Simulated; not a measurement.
# Two runs on W$_{12}$S$_{23}$F

System: W$_{12}$S$_{23}$F (defect cell, 36 atoms in the cell, total charge +1).
Method of run A: DFT PBE, scalar-relativistic, plane waves, PAW, spin-polarised.

The structure derives from a Materials Project entry. Text and figures count atoms from 1; the logs count them from 0 in places.

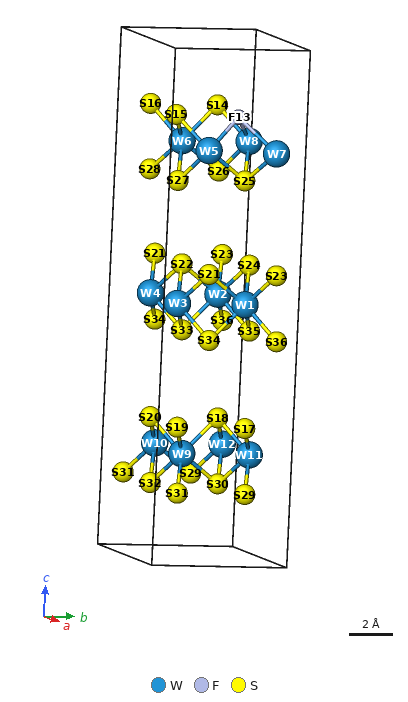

Fig. 1: The input geometry (ball-and-stick view of the cell of the calculation, with the vacuum cut short, seen slightly off an axis; atoms are numbered from 1 in the order of the input). An atom can appear more than once, as a periodic image.

## The input, run A
```yaml
crystal:
  lattice:
    - [-3.182954, -5.513038, 0.0]
    - [3.182954, -5.513038, 0.0]
    - [-1.591477, -2.756519, 28.532218]
  atoms:
    - { symbol: W, position: [0.8377305556, 0.6682035617, 0.6598741732] }
    - { symbol: W, position: [0.3377348782, 0.6682152469, 0.6598794977] }
    - { symbol: W, position: [0.837738615, 0.1682123899, 0.6598794608] }
    - { symbol: W, position: [0.3377289745, 0.168204698, 0.6598723332] }
    - { symbol: W, position: [0.8705773118, 0.3369780515, 0.9213737337], spin: 0.2 }
    - { symbol: W, position: [0.3749163891, 0.3358638221, 0.9203244239] }
    - { symbol: W, position: [0.8754657779, 0.8352493886, 0.9181771596], spin: 0.17 }
    - { symbol: W, position: [0.3755798838, 0.832006827, 0.9213668547], spin: 0.2 }
    - { symbol: W, position: [0.6341433918, 0.333547143, 0.3985256061] }
    - { symbol: W, position: [0.1341436869, 0.3335458368, 0.3985256191] }
    - { symbol: W, position: [0.6341426536, 0.8335462819, 0.3985256295] }
    - { symbol: W, position: [0.1341445051, 0.833546518, 0.3985256078] }
    - { symbol: F, position: [0.6480625228, 0.6343836367, 0.9714329648], spin: 0.2 }
    - { symbol: S, position: [0.1715040961, 0.6686644386, 0.9751707753] }
    - { symbol: S, position: [0.6803461703, 0.1597290736, 0.975168506] }
    - { symbol: S, position: [0.1808547419, 0.1694935209, 0.9758468603] }
    - { symbol: S, position: [0.9399670678, 0.6668801528, 0.4535454227] }
    - { symbol: S, position: [0.4399668039, 0.6668795712, 0.4535457664] }
    - { symbol: S, position: [0.9399665955, 0.1668796607, 0.4535456064] }
    - { symbol: S, position: [0.4399673601, 0.1668799157, 0.4535455685] }
    - { symbol: S, position: [0.9768975571, 0.3348836983, 0.7148940317] }
    - { symbol: S, position: [0.4768829424, 0.33486729, 0.714894799] }
    - { symbol: S, position: [0.9768797819, 0.8348670584, 0.714897877] }
    - { symbol: S, position: [0.4768992961, 0.8348819218, 0.7148937347] }
    - { symbol: S, position: [0.7334219331, 0.6673315445, 0.8664080389] }
    - { symbol: S, position: [0.236141374, 0.674364868, 0.8652052337] }
    - { symbol: S, position: [0.7410173822, 0.169464604, 0.86521749] }
    - { symbol: S, position: [0.2311406287, 0.1651662467, 0.8665284363] }
    - { symbol: S, position: [0.9949842593, 0.6668799727, 0.3435106362] }
    - { symbol: S, position: [0.494984452, 0.6668794523, 0.3435102897] }
    - { symbol: S, position: [0.9949840781, 0.1668795114, 0.3435104399] }
    - { symbol: S, position: [0.494984753, 0.1668796701, 0.3435104954] }
    - { symbol: S, position: [0.5319139099, 0.3348808426, 0.6048592191] }
    - { symbol: S, position: [0.0319031508, 0.3348739431, 0.6048538859] }
    - { symbol: S, position: [0.5319092249, 0.834867892, 0.604854271] }
    - { symbol: S, position: [0.0319113479, 0.8348786236, 0.6048594728] }
magnetization:
  spin_polarized: true
total_charge: 1
basis:
  ecutwfc: 420
  fft_grid_basis: typed
kpoints:
  mp_grid: { grid: [2, 2, 2] }
hamiltonian:
  xc: pbe
  pseudopotentials: { kind: paw }
scf:
  occupations: { method: gaussian, width: 0.05 }
output:
  forces: true
  stress: false
  eigenvalues: true
  bader: true
  write_density: true
  volumetric_format: npy
  populations: true
```

Launched with:
```bash
dft run input.yaml --threads 4 --pin off --max-ram 10240MiB --backend cpu --events-out ev --progress --plain --runs-dir out
```

Hardware: 4 threads of Arm Neoverse N1, 98 GiB of memory available, shared host.

## Output, shortened to warnings, some set-up lines, iterations and results (run A)
```
WARN: the starting moments were not kept: the SCF closed with an absolute magnetisation of 3.5e-5 μB, where they sum to 0.77 μB in size (4 sites). That is at most 0.1 of that sum. Measured as dr2_m measures the in/out step, that magnetisation stands 9.6e-11 eV from none, at or under the dr2_threshold of 1.0e-7 eV: it is no larger than a step whose dr2_m would equal this threshold. The system may …
Basis set: ecut = 420 eV, 19635 PW (Γ), exchange–correlation on 90×90×384 points (8 copies of the dense FFT grid, shifted against one another)
Symmetry: 1 space group operations
k-points: 8
[...]
SCF iter   1: F=—  HF=-146213.279650 eV  |F-HF|=—  |Δ(HF+E_count)|=         —  Δρ=1.88e-2 (↑1.88e-2 ↓1.88e-2)  dr2=3.49e1  dr2_m=6.37e-2  M=0.000 μB ∫|m|=0.125 μB  β_m=0.30  …
SCF iter   2: F=—  HF=-146208.767324 eV  |F-HF|=—  |Δ(HF+E_count)|=    4.51e0  Δρ=1.30e-2 (↑1.26e-2 ↓1.30e-2)  dr2=1.09e1  dr2_m=3.27e-2  M=0.013 μB ∫|m|=0.189 μB  β_m=0.47  …
SCF iter   3: F=—  HF=-146207.596605 eV  |F-HF|=—  |Δ(HF+E_count)|=    1.17e0  Δρ=6.33e-3 (↑6.33e-3 ↓6.07e-3)  dr2=7.99e0  dr2_m=6.13e-3  M=0.000 μB ∫|m|=0.069 μB  β_m=0.46  …
SCF iter   4: F=—  HF=-146206.603996 eV  |F-HF|=—  |Δ(HF+E_count)|=   9.93e-1  Δρ=3.72e-3 (↑3.72e-3 ↓3.05e-3)  dr2=2.23e0  dr2_m=6.80e-3  M=0.286 μB ∫|m|=0.311 μB  β_m=0.46  …
SCF iter   5: F=—  HF=-146206.654998 eV  |F-HF|=—  |Δ(HF+E_count)|=   5.10e-2  Δρ=1.81e-3 (↑1.81e-3 ↓1.76e-3)  dr2=5.20e-1  dr2_m=6.68e-4  M=0.088 μB ∫|m|=0.124 μB  β_m=0.46  …
[... 8 lines ...]
SCF iter  14: F=—  HF=-146206.612650 eV  |F-HF|=—  |Δ(HF+E_count)|=   1.78e-7  Δρ=3.42e-6 (↑3.26e-6 ↓3.42e-6)  dr2=3.48e-6  dr2_m=1.14e-9  M=0.000 μB ∫|m|=0.000 μB  β_m=0.65  …
SCF iter  15: F=—  HF=-146206.612650 eV  |F-HF|=—  |Δ(HF+E_count)|=   4.48e-8  Δρ=1.77e-6 (↑1.77e-6 ↓1.50e-6)  dr2=7.90e-7  dr2_m=6.74e-10  M=0.000 μB ∫|m|=0.000 μB  β_m=0.55 …
SCF iter  16: F=—  HF=-146206.612650 eV  |F-HF|=—  |Δ(HF+E_count)|=   1.37e-8  Δρ=8.26e-7 (↑8.26e-7 ↓8.04e-7)  dr2=1.09e-7  dr2_m=1.70e-10  M=0.000 μB ∫|m|=0.000 μB  β_m=0.50 …
SCF iter  17: F=-146206.612650 eV  HF=-146206.612650 eV  |F-HF|=5.38e-9  |Δ(HF+E_count)|=  2.33e-10  Δρ=3.72e-7 (↑3.72e-7 ↓3.38e-7)  dr2=1.23e-8  dr2_m=6.45e-11  M=0.000 μB …
SCF 1 converged in 17 iterations: F = -146206.612650 eV  dr2 = 1.23e-8
WARN: the starting moments were not kept: the SCF closed with an absolute magnetisation of 3.5e-5 μB, where they sum to 0.77 μB in size (4 sites). That is at most 0.1 of that sum. Measured as dr2_m measures the in/out step, that magnetisation stands 9.6e-11 eV from none, at or under the …
SCF converged after 17 iterations
Magnetization: 0.0000 μB (156.0000 up, 156.0000 down)
Absolute magnetization: 0.0000 μB (∫|ρ↑−ρ↓|, with the PAW one-centre terms)
Spin contamination: 0.0000 ħ² per cell (⟨S²⟩ above its minimum at these occupations)
[...]
```

The input of run B differs as follows (lines with − go, lines with + come):
```diff
-total_charge: 1
```

What does this change do to the results?

The total energies belong to different systems, so their difference says nothing on which is more stable or more accurate. The net moment of the cell goes from 0.00 to 0.50 μB. The largest force goes from 0.701 to 0.015 eV/Å. A charged cell is computed with a uniform neutralising background, so its energy and pressure depend on the cell and aren't those of a real crystal. The SCF takes 14 iterations against 17.

## Output, shortened to warnings, some set-up lines, iterations and results (run B)
```
Basis set: ecut = 420 eV, 19635 PW (Γ), exchange–correlation on 90×90×384 points (8 copies of the dense FFT grid, shifted against one another)
Symmetry: 1 space group operations
k-points: 8
[...]
SCF iter   1: F=—  HF=-146205.385746 eV  |F-HF|=—  |Δ(HF+E_count)|=         —  Δρ=1.97e-2 (↑1.94e-2 ↓1.97e-2)  dr2=1.69e1  dr2_m=3.71e-2  M=0.455 μB ∫|m|=0.516 μB  β_m=0.30  …
SCF iter   2: F=—  HF=-146202.701944 eV  |F-HF|=—  |Δ(HF+E_count)|=    2.68e0  Δρ=1.25e-2 (↑1.23e-2 ↓1.25e-2)  dr2=6.87e0  dr2_m=2.03e-2  M=0.480 μB ∫|m|=0.539 μB  β_m=0.50  …
SCF iter   3: F=—  HF=-146201.434001 eV  |F-HF|=—  |Δ(HF+E_count)|=    1.27e0  Δρ=4.37e-3 (↑4.33e-3 ↓4.37e-3)  dr2=8.07e-1  dr2_m=3.26e-3  M=0.499 μB ∫|m|=0.583 μB  β_m=0.58  …
SCF iter   4: F=—  HF=-146201.431026 eV  |F-HF|=—  |Δ(HF+E_count)|=   2.98e-3  Δρ=1.37e-3 (↑1.35e-3 ↓1.37e-3)  dr2=1.32e-1  dr2_m=2.81e-4  M=0.500 μB ∫|m|=0.583 μB  β_m=0.63  …
SCF iter   5: F=—  HF=-146201.427495 eV  |F-HF|=—  |Δ(HF+E_count)|=   3.53e-3  Δρ=6.36e-4 (↑6.36e-4 ↓6.12e-4)  dr2=3.40e-2  dr2_m=3.75e-5  M=0.500 μB ∫|m|=0.582 μB  β_m=0.66  …
[... 5 lines ...]
SCF iter  11: F=—  HF=-146201.429429 eV  |F-HF|=—  |Δ(HF+E_count)|=   1.37e-6  Δρ=4.36e-6 (↑4.36e-6 ↓4.36e-6)  dr2=1.35e-6  dr2_m=1.32e-9  M=0.500 μB ∫|m|=0.582 μB  β_m=0.64  …
SCF iter  12: F=—  HF=-146201.429429 eV  |F-HF|=—  |Δ(HF+E_count)|=   2.81e-7  Δρ=1.59e-6 (↑1.59e-6 ↓1.55e-6)  dr2=1.35e-7  dr2_m=3.20e-10  M=0.500 μB ∫|m|=0.582 μB  β_m=0.79 …
SCF iter  13: F=—  HF=-146201.429430 eV  |F-HF|=—  |Δ(HF+E_count)|=   1.20e-7  Δρ=8.29e-7 (↑8.29e-7 ↓8.27e-7)  dr2=1.08e-7  dr2_m=2.79e-11  M=0.500 μB ∫|m|=0.582 μB  β_m=0.70 …
SCF iter  14: F=-146201.429430 eV  HF=-146201.429430 eV  |F-HF|=1.37e-9  |Δ(HF+E_count)|=   1.57e-9  Δρ=3.51e-7 (↑3.51e-7 ↓3.28e-7)  dr2=4.98e-9  dr2_m=9.68e-12  M=0.500 μB …
SCF 1 converged in 14 iterations: F = -146201.429430 eV  dr2 = 4.98e-9
SCF converged after 14 iterations
Magnetization: 0.5000 μB (156.7500 up, 156.2500 down)
Absolute magnetization: 0.5826 μB (∫|ρ↑−ρ↓|, with the PAW one-centre terms)
Spin contamination: 0.0028 ħ² per cell (⟨S²⟩ above its minimum at these occupations)
Per-site moments (μB) at R_I (Å): [(3.8963692551590456e-5, 0.9969524817061736), (-1.221766733005723e-5, 0.9969412301808284), (-1.2278333532521485e-5, 0.9969426147290552), (6.21848741505133e-5, 0.9969608533437743), (0.045036427215500045, 0.9060735514551898), (-0.0008594026210454066, …
Free energy (F): -146201.429430 eV
Harris-Foulkes:  -146201.429430 eV  (|F-HF|=1.37e-9)
Internal energy: -146201.428566 eV  (E = F + TS)
E sigma→0 (E₀):  -146201.428998 eV
Entropy (-TS):   -0.000863 eV (-0.024 meV/atom)
Fermi energy:    6.086723 eV
--- Per-component energies (eV) ---
  E_band       = -4196.887034
  E_kinetic    = 8077.361012
  E_local      = -105881.470842  (includes V_loc(G=0)·N_el)
  E_nonlocal   = 733.351788
  E_hartree    = 49769.702618
  E_xc         = -5520.508179
  E_vxc        = -4984.250152  (∫ρ·V_xc dr)
  E_paw        = -116756.877629  (= ΣΔE_a)
  E_vpaw       = -1681.280457  (= ΣTr[D̂ρ^β])
  E_aug_tail   = 0.001327  (compensation charges beyond the density's cutoff)
  E_ewald      = 23377.011337
  E_smearing   = -0.000863  (= −TS)
  E_closure    = -0.000000  (closes the sum)
[...]
```

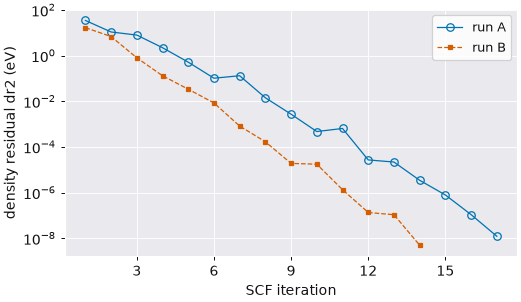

Fig. 2: Convergence of the two runs: density residual dr2 against the SCF iteration. Run A takes 17 iterations in all, and run B takes 14.

## The two runs side by side

```csv
quantity,run A,run B
outcome,converged,converged
free energy per atom (eV),−4061.2948,−4061.1508
gap on the mesh (eV),0.00,0.00
net moment of the cell (μB),0.00,0.50
absolute moment of the cell (μB),0.00,0.58
largest force (eV/Å),0.701,0.015
SCF iterations,17,14
irreducible k-points,8,8
plane waves at Γ,19635,19635
wall time (shared host),6.2 min,6.1 min
```

For both runs: Spin–orbit coupling is left out, which matters for W. The k-point mesh may be coarse for a cell of this size, so the results may not be converged. For run A: Warnings: starting moments were lost or changed. The cell is charged and computed with a neutralising background, so its energy and pressure depend on the cell and aren't those of a real crystal.
